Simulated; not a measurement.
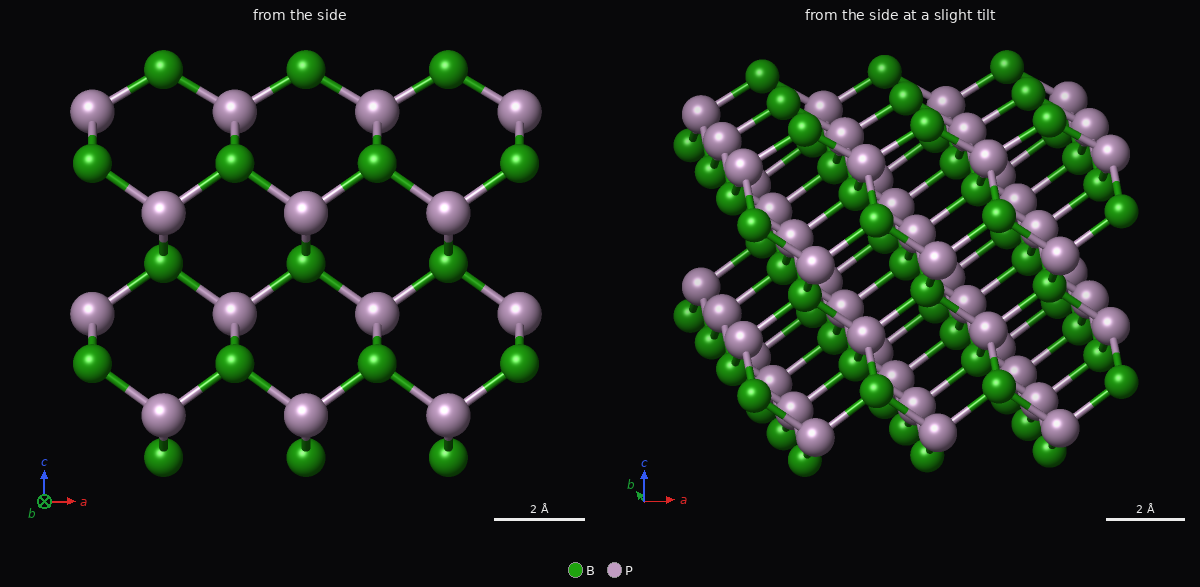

A ball-and-stick picture of a periodic slab, seen from the side and from the side at a slight tilt. The surface normal points up in side views; the vacuum is left out. 3×3 cells are drawn in the plane, with atoms at the edges repeated.

The cell holds 5 B, 4 P. The slab was cut from bulk BP (F-43m).

Question: Which species face the vacuum on either side?

Answer: The top face ends in B, the bottom face in B. The two faces are alike.

Question: What is the slab's thickness, atom centre to atom centre?

Answer: About 9 Å from the lowest to the highest atom.

Question: Go down through the slab and list the planes.

Answer: Nine planes: B / P / B / P / B / P / B / P / B.

Question: What is the orientation of the surface?

Answer: (1 0 0).

Provenance: a structure based on an entry of the Crystallography Open Database, from which, or from its relaxed cell, a slab was cut. The atoms were relaxed in a fixed cell with DFT PBEsol, scalar-relativistic, plane waves, PAW.

Cost: a run of the PBEsol relaxation behind this (9 atoms in its input) took 87 s (wall time) on one thread of Arm Neoverse V2, with a peak memory of 0.46 GiB. The host was shared, and the program was a development build.
